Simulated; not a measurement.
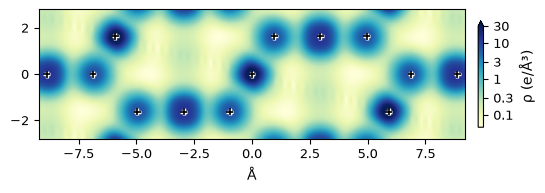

The valence pseudo-density on a plane through atoms (crosses mark nuclei in the plane).

All numbers below come from DFT PBE, scalar-relativistic, plane waves, PAW.

Candidates:
A. CoPdO2, a = 2.83 Å, b = 2.83 Å, c = 17.75 Å, α = 90.00°, β = 90.00°, γ = 120.00°. Space group R-3m; a cell that goes back to a database of computed crystals (as listed there, or changed since), not necessarily the ambient phase; computed pressure about 6 GPa in this cell; computed without spin polarisation.
B. NbN, a = 4.42 Å, b = 4.42 Å, c = 4.42 Å, α = 90.00°, β = 90.00°, γ = 90.00°. Space group Fm-3m.
C. InSe, a = 4.00 Å, b = 4.00 Å, c = 34.56 Å, α = 90.00°, β = 90.00°, γ = 120.00°. 

Q: Which candidate gave the map?

A: Candidate A: CoPdO2 on the (110) plane of the conventional cell, which holds Co, Pd and O. Co–O (1.90 Å): ρ is about 0.75 e/Å³ halfway. Pd–O (2.00 Å): ρ at the midpoint is about 0.78 e/Å³.

Time and hardware: 3 timed runs behind this (inputs of 2 to 4 atoms) needed 2.3 to 12 s of wall time each, on 4 to 8 threads of Intel Xeon Platinum 8259CL (Skylake/Cascade Lake) or Intel Xeon Platinum 8488C (Sapphire Rapids). The hosts were shared, so the times are rough. The program was a development build.
